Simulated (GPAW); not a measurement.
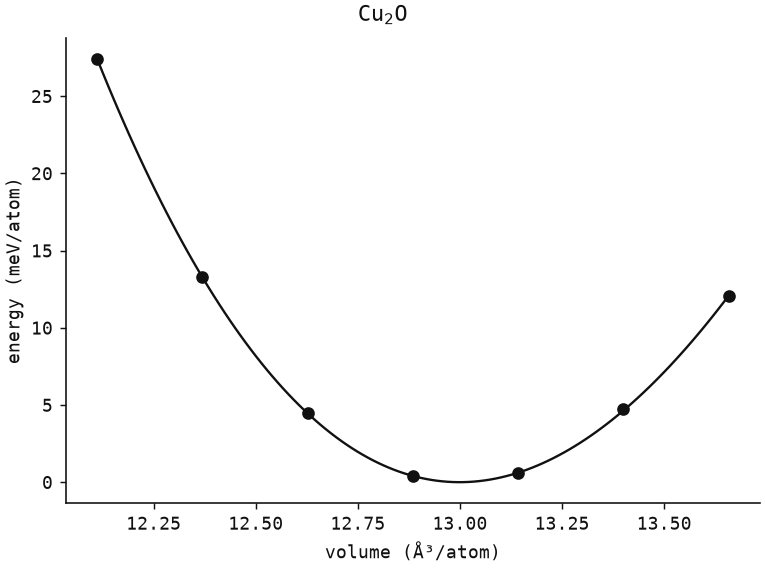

The plot gives the computed energy against volume for Cu₂O, space group Pn-3m (No. 224).

Structure:
```
Cu O
1.0
     4.26000    0.00000    0.00000
     0.00000    4.26000    0.00000
     0.00000    0.00000    4.26000
Cu O
4 2
Direct
  0.75000 0.25000 0.75000
  0.75000 0.75000 0.25000
  0.25000 0.75000 0.75000
  0.25000 0.25000 0.25000
  0.50000 0.50000 0.50000
  0.00000 0.00000 0.00000
```

How it was computed, with GPAW 26.7.0: PAW DFT in plane waves, on a grid or in atomic orbitals, no spin polarisation; energies at scaled volumes of the given cell, shape and fractions fixed, counted from the fit's minimum, third-order Birch-Murnaghan fit. Level: r2SCAN.

- k mesh: 5×5×5
- occupations: Fermi–Dirac
- smearing width: 0.05 eV
- potentials: GPAW PAW data sets (gpaw data 1.2.1)
- wave cutoff: 800 eV
- program settings: basis pw

This calculation gives: equilibrium volume 13.00 Å³/atom and bulk modulus 127 GPa.

Now the level changes from r2SCAN to LDA. Predict the effect.

The equilibrium volume falls from 13.00 to 12.28 Å³/atom (−5.5 %) and the bulk modulus rises from 127 to 145 GPa (+14 %).

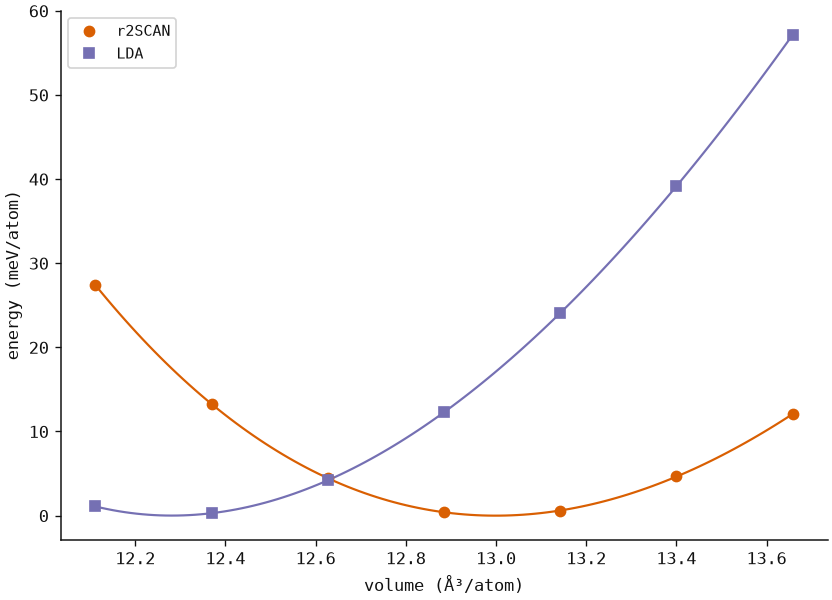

The two results together.

For r2SCAN, limits of the calculation: the fit and the printed pressures may not fully agree, or the minimum may lie near the end of the range.

V0 and the bulk modulus come from third-order Birch–Murnaghan fits.

Wall times with 6 atoms in the input: LDA equation of state, 2.5 min; r2SCAN equation of state, 7.2 min. They ran on one thread of Intel Xeon 6975P-C (Granite Rapids). Each time covers all that its run computed. The hosts were shared with other jobs.
